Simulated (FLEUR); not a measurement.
# NaBi (P4/mmm) in FLEUR: notebook

The runs below take NaBi through band structure, equation of state, with BLYP.

Program: FLEUR MaX-R8.1 (later development tree). These are calculated values, not measurements. Logs are shortened: lines on timing, memory, paths and dates and some standing lists are left out, and cuts for length are marked.

## (1) The structure

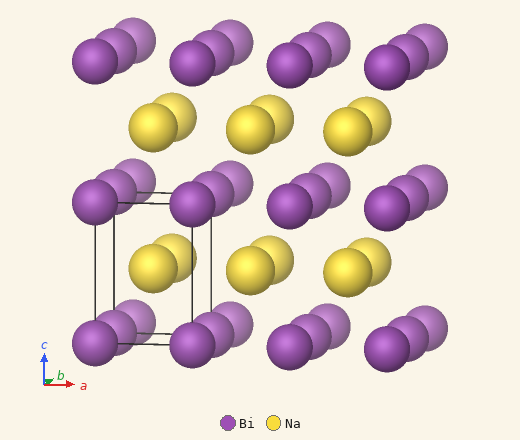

The structure, seen slightly off an axis (bismuth purple, sodium yellow).

The cell is a database's computed one.

## (2) Band structure, BLYP

The input, inp.xml:

```xml
<?xml version="1.0" encoding="UTF-8" standalone="no"?>
<fleurInput fleurInputVersion="0.39">
   <comment>
      NaBi                                                                                                
   </comment>
   <calculationSetup>
      <cutoffs Kmax="4.1" Gmax="12.7" GmaxXC="12.7" numbands="0"/>
      <scfLoop itmax="60" minDistance="0.00001" maxIterBroyd="15" imix="Anderson" alpha="0.05" precondParam="0.0" spinf="2.0" sdNocoIR="T"/>
      <coreElectrons ctail="T" frcor="F" kcrel="0" coretail_lmax="0"/>
      <xcFunctional name="LibXC" relativisticCorrections="F">
         <LibXCName exchange="gga_x_b88" correlation="gga_c_lyp"/>
      </xcFunctional>
      <magnetism jspins="1"/>
      <soc l_soc="F" theta="0.0" phi="0.0" spav="F"/>
      <expertModes spex="0" secvar="F"/>
      <geometryOptimization l_f="F" forcealpha="1.0" forcemix="BFGS" epsdisp="0.00001" epsforce="0.00001"/>
      <ldaU l_linMix="F" mixParam="0.05" spinf="1.0"/>
   </calculationSetup>
   <cell>
      <bzIntegration valenceElectrons="30.0" mode="hist" fermiSmearingEnergy="0.00183747">
         <kPointListSelection listName="default-1"/>
         <!-- k-points included here -->
         <xi:include xmlns:xi="http://www.w3.org/2001/XInclude" href="kpts.xml"> </xi:include>
[... 33 lines left out ...]
            <valenceConfig>(2s1/2) (2p1/2) (2p3/2) (3s1/2)</valenceConfig>
            <stateOccupation state="(3s1/2)" spinUp="0.500000" spinDown="0.500000"/>
         </electronConfig>
         <energyParameters s="3" p="2" d="3" f="4"/>
         <lo type="SCLO" l="0" n="2" eDeriv="0"/>
         <lo type="HELO" l="1" n="3" eDeriv="0"/>
         <lo type="HELO" l="1" n="3" eDeriv="1"/>
         <lo type="SCLO" l="2" n="3" eDeriv="2"/>
         <lo type="SCLO" l="3" n="4" eDeriv="2"/>
      </species>
   </atomSpecies>
   <atomGroups>
      <atomGroup species="Bismuth (Bi)">
         <relPos label="                   1">.0000000000 .0000000000 .0000000000</relPos>
         <force calculate="T" relaxXYZ="TTT"/>
      </atomGroup>
      <atomGroup species="Sodium (Na)">
         <relPos label="                   2">1.000/2.000 1.000/2.000 1.000/2.000</relPos>
         <force calculate="T" relaxXYZ="TTT"/>
      </atomGroup>
   </atomGroups>
   <output dos="F" band="F" slice="F">
      <checks vchk="F" cdinf="F"/>
      <bandDOS minEnergy="-.5*Htr" maxEnergy="0.5*Htr" sigma="0.015" storeEVData="T"/>
      <vacuumDOS vacdos="F" integ="F" star="F" nstars="0" locx1="0.0" locy1="0.0" locx2="0.0" locy2="0.0" nstm="0" tworkf="0.0"/>
      <unfoldingBand unfoldBand="F" supercellX="1" supercellY="1" supercellZ="1"/>
      <plotting iplot="0" polar="F">
         <plot TwoD="T" vec1="  1.0  0.0  0.0" vec2="  0.0  1.0  0.0" vec3="  0.0  0.0  1.0" zero="  0.0  0.0  0.0" file="plot"/>
      </plotting>
      <chargeDensitySlicing numkpt="0" minEigenval="0.0" maxEigenval="0.0" nnne="0" pallst="F"/>
      <specialOutput eonly="F"/>
      <moessbauerParams electricFieldGradient="T" isomerShift="T" coreHyperfine="T" valenceHyperfine="T"/>
      <magneticCircularDichroism mcd="F" energyLo="-10.0" energyUp="0.0"/>
   </output>
  <!-- We include the file relax.xml here to enable relaxations (see documentation) -->
  <xi:include xmlns:xi="http://www.w3.org/2001/XInclude" href="relax.xml"> <xi:fallback/> </xi:include>
</fleurInput>
```

The input, crystal.txt:

```
NaBi
&input cartesian=F /
3.4052036200  0.0000000000  0.0000000000
0.0000000000  3.4052036200  0.0000000000
0.0000000000  0.0000000000  4.8671386200
1.8897261246
1.0 1.0 1.0

2
83 0.0000000000  0.0000000000  0.0000000000
11 0.5000000000  0.5000000000  0.5000000000

&kpt div1=8 div2=8 div3=6 gamma=T /
```

The input, inp.xml (bands):

```
<?xml version="1.0" encoding="UTF-8" standalone="no"?>
<fleurInput fleurInputVersion="0.39">
   <comment>
      NaBi                                                                                                
   </comment>
   <calculationSetup>
      <cutoffs Kmax="4.1" Gmax="12.7" GmaxXC="12.7" numbands="0"/>
      <scfLoop itmax="60" minDistance="0.00001" maxIterBroyd="15" imix="Anderson" alpha="0.05" precondParam="0.0" spinf="2.0" sdNocoIR="T"/>
      <coreElectrons ctail="T" frcor="F" kcrel="0" coretail_lmax="0"/>
      <xcFunctional name="LibXC" relativisticCorrections="F">
         <LibXCName exchange="gga_x_b88" correlation="gga_c_lyp"/>
      </xcFunctional>
      <magnetism jspins="1"/>
      <soc l_soc="F" theta="0.0" phi="0.0" spav="F"/>
      <expertModes spex="0" secvar="F"/>
      <geometryOptimization l_f="F" forcealpha="1.0" forcemix="BFGS" epsdisp="0.00001" epsforce="0.00001"/>
      <ldaU l_linMix="F" mixParam="0.05" spinf="1.0"/>
   </calculationSetup>
   <cell>
      <bzIntegration valenceElectrons="30.0" mode="hist" fermiSmearingEnergy="0.00183747">
         <kPointListSelection listName="path-1"/>
         <!-- k-points included here -->
[... 34 lines left out ...]
            <valenceConfig>(2s1/2) (2p1/2) (2p3/2) (3s1/2)</valenceConfig>
            <stateOccupation state="(3s1/2)" spinUp="0.500000" spinDown="0.500000"/>
         </electronConfig>
         <energyParameters s="3" p="2" d="3" f="4"/>
         <lo type="SCLO" l="0" n="2" eDeriv="0"/>
         <lo type="HELO" l="1" n="3" eDeriv="0"/>
         <lo type="HELO" l="1" n="3" eDeriv="1"/>
         <lo type="SCLO" l="2" n="3" eDeriv="2"/>
         <lo type="SCLO" l="3" n="4" eDeriv="2"/>
      </species>
   </atomSpecies>
   <atomGroups>
      <atomGroup species="Bismuth (Bi)">
         <relPos label="                   1">.0000000000 .0000000000 .0000000000</relPos>
         <force calculate="T" relaxXYZ="TTT"/>
      </atomGroup>
      <atomGroup species="Sodium (Na)">
         <relPos label="                   2">1.000/2.000 1.000/2.000 1.000/2.000</relPos>
         <force calculate="T" relaxXYZ="TTT"/>
      </atomGroup>
   </atomGroups>
   <output dos="F" band="T" slice="F">
      <checks vchk="F" cdinf="F"/>
      <bandDOS minEnergy="-.5*Htr" maxEnergy="0.5*Htr" sigma="0.015" storeEVData="T"/>
      <vacuumDOS vacdos="F" integ="F" star="F" nstars="0" locx1="0.0" locy1="0.0" locx2="0.0" locy2="0.0" nstm="0" tworkf="0.0"/>
      <unfoldingBand unfoldBand="F" supercellX="1" supercellY="1" supercellZ="1"/>
      <plotting iplot="0" polar="F">
         <plot TwoD="T" vec1="  1.0  0.0  0.0" vec2="  0.0  1.0  0.0" vec3="  0.0  0.0  1.0" zero="  0.0  0.0  0.0" file="plot"/>
      </plotting>
      <chargeDensitySlicing numkpt="0" minEigenval="0.0" maxEigenval="0.0" nnne="0" pallst="F"/>
      <specialOutput eonly="F"/>
      <moessbauerParams electricFieldGradient="T" isomerShift="T" coreHyperfine="T" valenceHyperfine="T"/>
      <magneticCircularDichroism mcd="F" energyLo="-10.0" energyUp="0.0"/>
   </output>
  <!-- We include the file relax.xml here to enable relaxations (see documentation) -->
  <xi:include xmlns:xi="http://www.w3.org/2001/XInclude" href="relax.xml"> <xi:fallback/> </xi:include>
</fleurInput>
```

Potentials or basis: all-electron, FLAPW.

Launch:

```console
> inpgen -f crystal.txt -profile fastHighL
> # inp.xml edited to the form shown
> fleur_MPI
> fleur_MPI   # second run, on inp.xml (bands)
```

Standard output:

```text
Welcome to FLEUR        (www.flapw.de)
      MaX-Release 8.1          (www.max-centre.eu)
 func_ids         131         106         131         106
The functional 'Becke 88' is an exchange functional, it belongs to the 'GGA' family and is defined in the reference(s):
[1] A. D. Becke.,  Phys. Rev. A 38, 3098 (1988)
The functional 'Lee, Yang & Parr' is a correlation functional, it belongs to the 'GGA' family and is defined in the reference(s):
[1] C. Lee, W. Yang, and R. G. Parr.,  Phys. Rev. B 37, 785 (1988)
[2] B. Miehlich, A. Savin, H. Stoll, and H. Preuss.,  Chem. Phys. Lett. 157, 200 (1989)
 Using same functional for VXC and EXC

 ========== k-point set info ==========
 Selected k-point list: default-1
 k-point list type: mesh
 8 x 8 x 6
 Number of k points: 60

 ------------Calculation Setup---------------------------
 Number of MPI-tasks      :            1
 Number of PE/node        :            1
 Number of OMP-threads    :            1
 Most efficient MPI parallelization for:
           1           2           3           4           5           6          10          12          15          20          30          60
 Additional eigenvalue parallelization possible
 Number of basis functions:          526
 Approximate size of matrices (H+S) per k-point:         0.004 GB
 --------------------------------------------------------
 Iteration:     1   Distance:      39.23320619 me/bohr^3
 Iteration:     2   Distance:      37.21631226 me/bohr^3
 Iteration:     3   Distance:       2.48254343 me/bohr^3
 Iteration:     4   Distance:       0.44168433 me/bohr^3
 Iteration:     5   Distance:       0.39063470 me/bohr^3
 Iteration:     6   Distance:       0.12447426 me/bohr^3
 Iteration:     7   Distance:       0.11219707 me/bohr^3
 Iteration:     8   Distance:       0.01753542 me/bohr^3
 Iteration:     9   Distance:       0.01474959 me/bohr^3
 Iteration:    10   Distance:       0.00308958 me/bohr^3
 Iteration:    11   Distance:       0.00300650 me/bohr^3
 Iteration:    12   Distance:       0.00125014 me/bohr^3
 Iteration:    13   Distance:       0.00026302 me/bohr^3
 Iteration:    14   Distance:       0.00015724 me/bohr^3
 Iteration:    15   Distance:       0.00002826 me/bohr^3
 Iteration:    16   Distance:       0.00002663 me/bohr^3
 Iteration:    17   Distance:       0.00000761 me/bohr^3

 ********************************************************************
 Run finished successfully
 Stop message:
   all done
 ********************************************************************
```

Run time: 100 s. Hardware: 1 thread of Arm Neoverse V1, shared host; peak memory 0.09 GiB.

What came out:

| Quantity | Value |
| --- | --- |
| Free energy | -591705.4314 eV |
| Band gap along the path | none (metal or under the smearing width) |
| Valence electrons inside the program's atomic spheres | Bi 18.91; Na 8.28 (radii Bi 2.66, Na 2.66 bohr) |

Levels at the corners of the path, in eV from the Fermi level:
```
point  band 11  band 12  band 13  band 14  band 15  band 16  band 17  band 18  band 19  band 20
    Γ   -22.26   -22.26   -11.90    -1.93     0.66     2.96     2.96     6.61     7.09    11.48
    X   -22.25   -22.21   -10.37    -4.15    -0.30     3.29     4.51     4.79     4.80     9.62
    M   -22.23   -22.20    -8.91    -2.45    -2.45     1.50     2.75     5.87     6.63     6.63
    Γ   -22.26   -22.26   -11.90    -1.93     0.66     2.96     2.96     6.61     7.09    11.48
    Z   -22.26   -22.26   -11.73    -4.08     3.13     3.13     6.48     6.62     8.20     8.60
    R   -22.26   -22.21   -10.27    -3.78    -1.98     1.53     4.75     8.68     9.48     9.92
    A   -22.23   -22.20    -8.79    -2.24    -2.24    -0.17     3.45     3.83     3.83     5.74
    Z   -22.26   -22.26   -11.73    -4.08     3.13     3.13     6.48     6.62     8.20     8.60
    X   -22.25   -22.21   -10.37    -4.15    -0.30     3.29     4.51     4.79     4.80     9.62
    R   -22.26   -22.21   -10.27    -3.78    -1.98     1.53     4.75     8.68     9.48     9.92
    M   -22.23   -22.20    -8.91    -2.45    -2.45     1.50     2.75     5.87     6.63     6.63
    A   -22.23   -22.20    -8.79    -2.24    -2.24    -0.17     3.45     3.83     3.83     5.74
```

Core levels (eV from the Fermi level):
| atom | levels |
| --- | --- |
| 1 Bi | 1s1/2 -90527.9, 2s1/2 -16247.4, 2p1/2 -15608.4, 2p3/2 -13287.5, 3s1/2 -3918.0, 3p1/2 -3629.7, 3p3/2 -3110.0, 4s1/2 -895.7, 3d3/2 -2638.5, 3d5/2 -2528.4, 4p1/2 -770.5, 4p3/2 -642.3, 5s1/2 -152.8, 4d3/2 -438.9, 4d5/2 -415.0, 4f5/2 -150.9, 4f7/2 -145.4 |
| 2 Na | 1s1/2 -1030.9 |

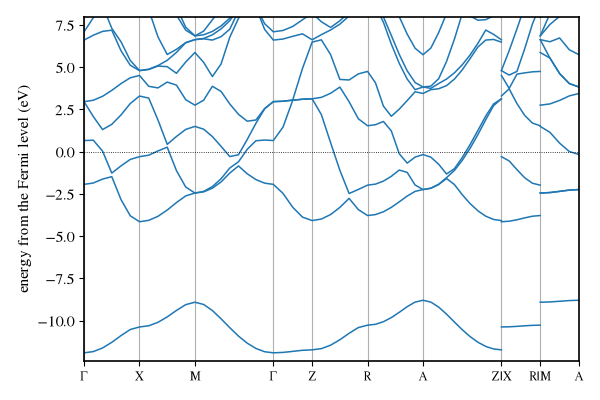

Bands along the path. Deeper bands lie below the picture.

Caveat: spin-orbit coupling is left out, which moves the levels of the heavy elements.

## (3) Equation of state, BLYP, 26.53 Å³/atom (volume scaled by 0.94)

Changes to inp.xml since step 2:

```diff
@@ -26,3 +26,3 @@
       <xi:include xmlns:xi="http://www.w3.org/2001/XInclude" href="sym.xml"> </xi:include>
-      <bulkLattice scale="1.0">
+      <bulkLattice scale="0.9795861087">
          <bravaisMatrix>
```

Potentials or basis: all-electron, FLAPW.

Launch:

```console
> inpgen -f crystal.txt -profile fastHighL
> # inp.xml edited to the form shown
> fleur_MPI
```

Wall time 95 s (1 thread of Arm Neoverse V1, shared host); peak memory 0.09 GiB.

Results (log left out):

```yaml
Free_energy: -591705.3561 eV
Band_gap_on_the_k_mesh: none (metal or under the smearing width)
Valence_electrons_inside_the_program's_atomic_spheres: Bi 18.95; Na 8.31 (radii Bi 2.66, Na 2.66 bohr)
```

Caveat: spin-orbit coupling is left out, which moves the levels of the heavy elements.

## (4) Equation of state, BLYP, 27.09 Å³/atom (volume scaled by 0.96)

Changes to inp.xml since step 3:

```diff
@@ -26,3 +26,3 @@
       <xi:include xmlns:xi="http://www.w3.org/2001/XInclude" href="sym.xml"> </xi:include>
-      <bulkLattice scale="0.9795861087">
+      <bulkLattice scale="0.9864848297">
          <bravaisMatrix>
```

Launch:

```console
> inpgen -f crystal.txt -profile fastHighL
> # inp.xml edited to the form shown
> fleur_MPI
```

Run time: 95 s. Hardware: 1 thread of Arm Neoverse V1, shared host; peak memory 0.09 GiB.

The run converged. Its results:

| Item | Value |
| --- | --- |
| Free energy | -591705.3878 eV |
| Band gap on the k mesh | none (metal or under the smearing width) |
| Valence electrons inside the program's atomic spheres | Bi 18.94; Na 8.30 (radii Bi 2.66, Na 2.66 bohr) |

Caveat: spin-orbit coupling is left out, which moves the levels of the heavy elements.

## (5) Equation of state, BLYP, 28.22 Å³/atom

Changes to inp.xml since step 4:

```diff
@@ -26,3 +26,3 @@
       <xi:include xmlns:xi="http://www.w3.org/2001/XInclude" href="sym.xml"> </xi:include>
-      <bulkLattice scale="0.9864848297">
+      <bulkLattice scale="1.0000000000">
          <bravaisMatrix>
```

Launch:

```console
> inpgen -f crystal.txt -profile fastHighL
> # inp.xml edited to the form shown
> fleur_MPI
```

Wall time 95 s (1 thread of Arm Neoverse V1, shared host); peak memory 0.09 GiB.

The run converged. Its results:

- Free energy: -591705.4314 eV
- Band gap on the k mesh: none (metal or under the smearing width)
- Valence electrons inside the program's atomic spheres: Bi 18.91; Na 8.28 (radii Bi 2.66, Na 2.66 bohr)

Caveat: spin-orbit coupling is left out, which moves the levels of the heavy elements.

## (6) Equation of state, BLYP, 29.35 Å³/atom (volume scaled by 1.04)

Changes to inp.xml since step 5:

```diff
@@ -26,3 +26,3 @@
       <xi:include xmlns:xi="http://www.w3.org/2001/XInclude" href="sym.xml"> </xi:include>
-      <bulkLattice scale="1.0000000000">
+      <bulkLattice scale="1.0131594038">
          <bravaisMatrix>
```

Potentials or basis: all-electron, FLAPW.

Launch:

```console
> inpgen -f crystal.txt -profile fastHighL
> # inp.xml edited to the form shown
> fleur_MPI
```

Run time: 2 min. Hardware: 1 thread of Arm Neoverse V1, shared host; peak memory 0.09 GiB.

Results (log left out):

```
Free energy                                           : -591705.4542 eV
Band gap on the k mesh                                : none (metal or under the smearing width)
Valence electrons inside the program's atomic spheres : Bi 18.89; Na 8.26 (radii Bi 2.66, Na 2.66 bohr)
```

Caveat: spin-orbit coupling is left out, which moves the levels of the heavy elements.
